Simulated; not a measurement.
Here is a crystal structure:

```cif
data_structure
_symmetry_space_group_name_H-M 'P 1'
_symmetry_Int_Tables_number 1
_cell_length_a 5.9045
_cell_length_b 5.9045
_cell_length_c 6.0250
_cell_angle_alpha 90.000
_cell_angle_beta 90.000
_cell_angle_gamma 90.000
_cell_volume 210.05
loop_
_atom_site_label
_atom_site_type_symbol
_atom_site_fract_x
_atom_site_fract_y
_atom_site_fract_z
_atom_site_occupancy
P1 P 0.50000 0.00000 0.00000 1
P2 P 0.00000 0.50000 0.00000 1
P3 P 0.00000 0.00000 0.50000 1
La1 La 0.00000 0.00000 0.00000 1
P4 P 0.50000 0.50000 0.50000 1
La2 La 0.50000 0.50000 0.00000 1
La3 La 0.50000 0.00000 0.50000 1
La4 La 0.00000 0.50000 0.50000 1
```

Q: Work out the structure from the coordinates.

A: Formula: LaP. Strictly the space group is I4/mmm (No. 139, within 0.01 Å). It is a distorted form of a face-centred cubic structure, space group Fm-3m (No. 225) within 0.25 Å: rock salt (NaCl type). With Z = 4, the cell contains 4 La, 4 P. The polyhedra are LaP6 octahedra; they share corners and edges. The coordination shell of P holds six La in an octahedral arrangement at 2.95 to 3.01 Å. La bonds to six P in an octahedral arrangement at 2.95 to 3.01 Å. The bonds build a three-dimensional framework.

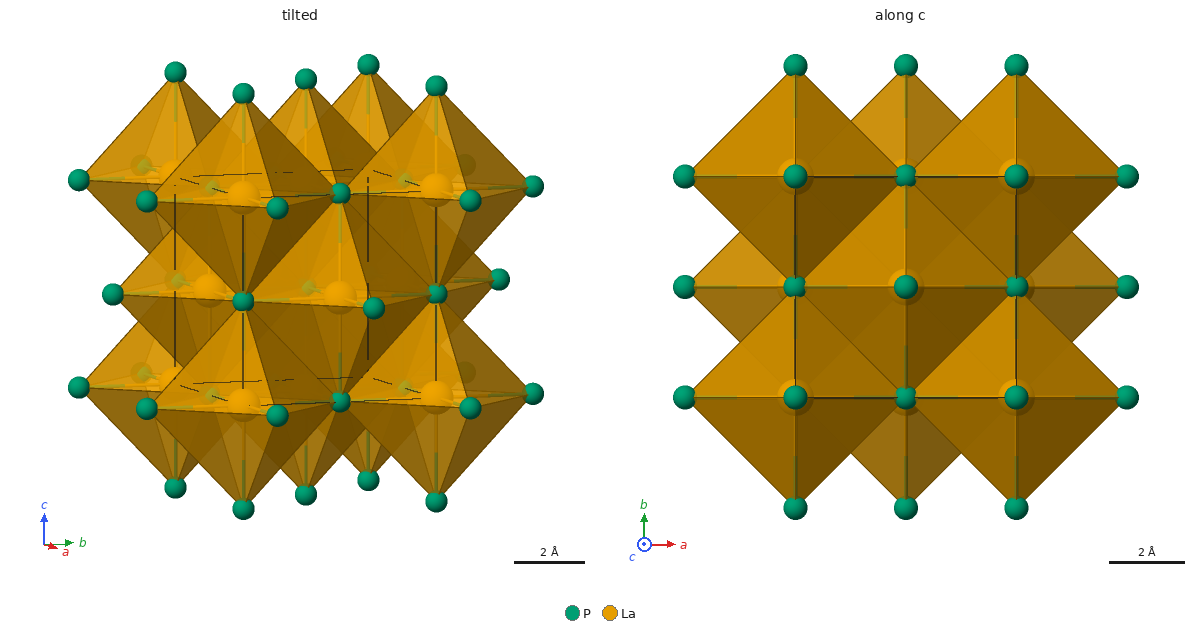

The crystal in a polyhedral representation, seen slightly off an axis and along the c axis. The frame is the drawn cell (a repeat of the simulation cell); atoms at its boundary are shown with their periodic copies. A few atoms beyond the faces are included. Colours: lanthanum orange, phosphorus teal.

The structure comes from a structure as deposited in the Crystallography Open Database. The cell was then strained or its atoms displaced on purpose. The program was used for an electronic-structure calculation on it.

Run time: the run behind this (2 atoms in its input) needed 16 s of wall time on one thread of Arm Neoverse V2, with a peak memory of 0.37 GiB. Launch command: `dft run input.yaml --threads 1 --pin off --max-ram 3072MiB --backend cpu --events-out ev --progress --plain --runs-dir out`. The host was shared with other jobs. The program was a development build.
